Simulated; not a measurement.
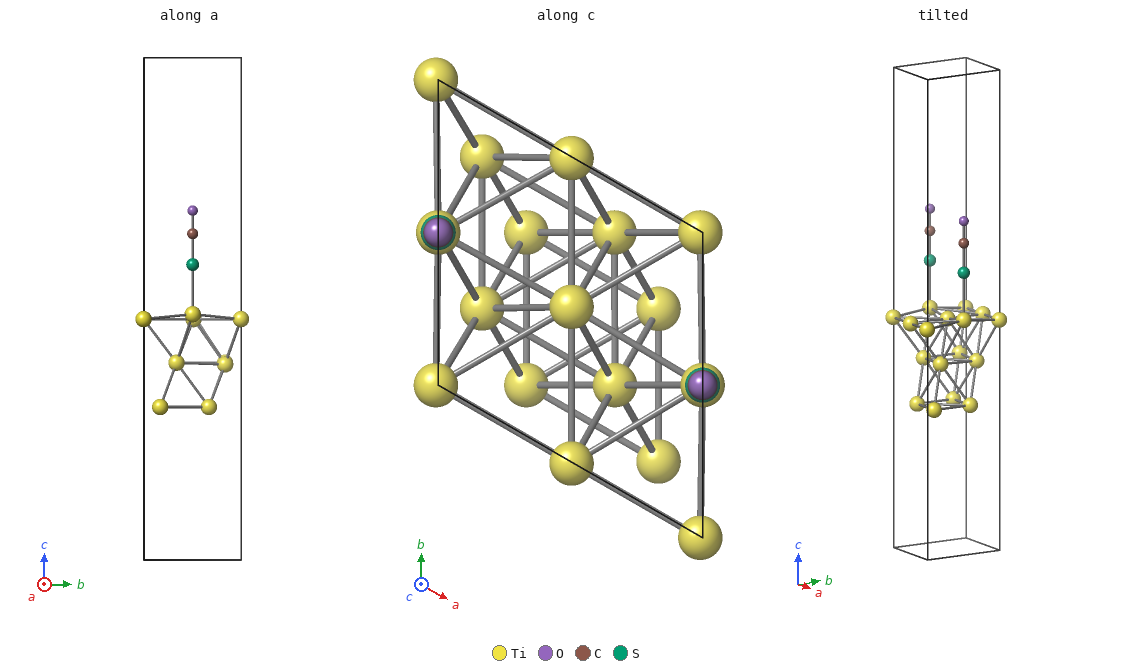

Ball-and-stick representation of a periodic structure, projected along the a axis, along the c axis and slightly off an axis. Atoms at the boundary of the simulation cell (the box) are drawn once for each face, edge or corner they touch. Cell: a = 5.710 Å, b = 5.710 Å, c = 25.511 Å, α = 90.00°, β = 90.00°, γ = 120.00°.

In words:

- The stoichiometry is Ti12CSO.
- It has 15 atoms to the cell (12 Ti, 1 C, 1 S, 1 O).
- Within bonding distance, the neighbour counts come to Ti 9 to 12 (mean 10.1), C 2, S 2 and O 1.

Starting structure: a structure as deposited in the Crystallography Open Database, from which, or from its relaxed cell, a slab was cut and an adsorbate added. The atoms were relaxed in a fixed cell with DFT PBE+D3(BJ), scalar-relativistic, plane waves, PAW, but for four held in place.

The PBE+D3(BJ) relaxation behind this (15 atoms in its input) took 2.6 min of wall time on 4 threads of Arm Neoverse N1, with a peak memory of 1.4 GiB. The host was shared, so the time is rough. The program was a development build.
